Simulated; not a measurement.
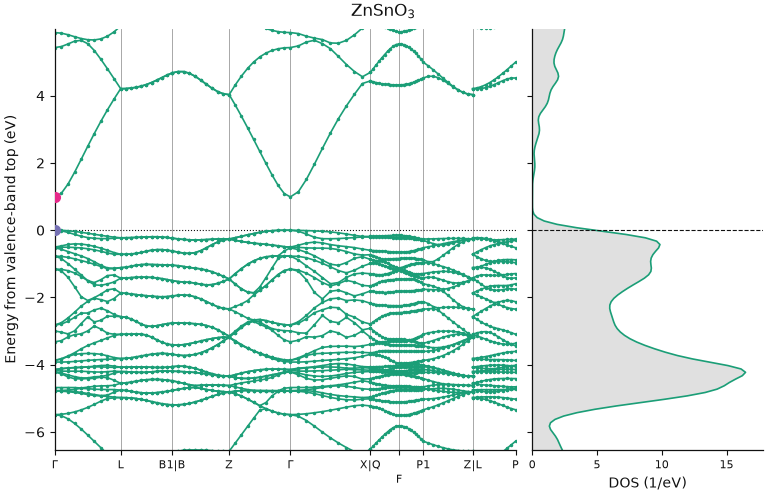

Write a caption that states what the plot shows.

Band structure and density of states of ZnSnO₃, space group R3c, 10 atoms in the primitive cell (a = 5.351 Å, c = 14.224 Å (hexagonal axes)). Computed with an electronic-structure code: PBEsol, built-in PAW, no spin polarisation, no spin-orbit coupling, 6×6×6 k mesh, 420 eV cutoff, Fermi-Dirac smearing of 0.05 eV. Energies are counted from the top of the valence band. The DOS curve is built from the levels of the k mesh with Gaussians 0.55 eV wide, which also blur the band edges; ripples of that width can come from the mesh.

The material is gapped. The gap along this path is 0.99 eV and direct: both edges lie at Γ. Two bands meet at the valence-band top at Γ: it is doubly degenerate (spin aside). The top valence band spans 0.3 eV and the lowest conduction band 3.7 eV; the flat valence band points to heavy, poorly mobile holes. The direct gaps are 0.99 eV at Γ, 4.29 eV at Z and 4.47 eV at F.

The PAW data sets were made with another functional. LDA, GGA and most meta-GGA functionals understate gaps. The cell is at −7 GPa in this functional. The cell comes from a database of computed structures, and whether it is the stable form of this composition wasn't checked. In reduced coordinates of the cell that was run, L is (0.5, 0, 0), B1 is (0.5, 0.237, −0.237), B is (0.763, 0.5, 0.237), Z is (0.5, 0.5, 0.5), X is (0.369, 0, −0.369), Q is (0.631, 0.369, 0), F is (0.5, 0.5, 0), P1 is (0.631, 0.631, 0.237) and P is (0.763, 0.369, 0.369).

Run time: the PBEsol band structure behind this (10 atoms in its input) needed 42 s (wall time) on 4 threads of Intel Xeon at 2.5 GHz (Skylake/Cascade Lake), with a peak memory of 0.78 GiB. Command: `dft run input.yaml --threads 4 --pin off --max-ram 11264MiB --backend cpu --events-out ev --progress --plain --runs-dir out`. The host was shared, so the time is rough. The program was a development build.
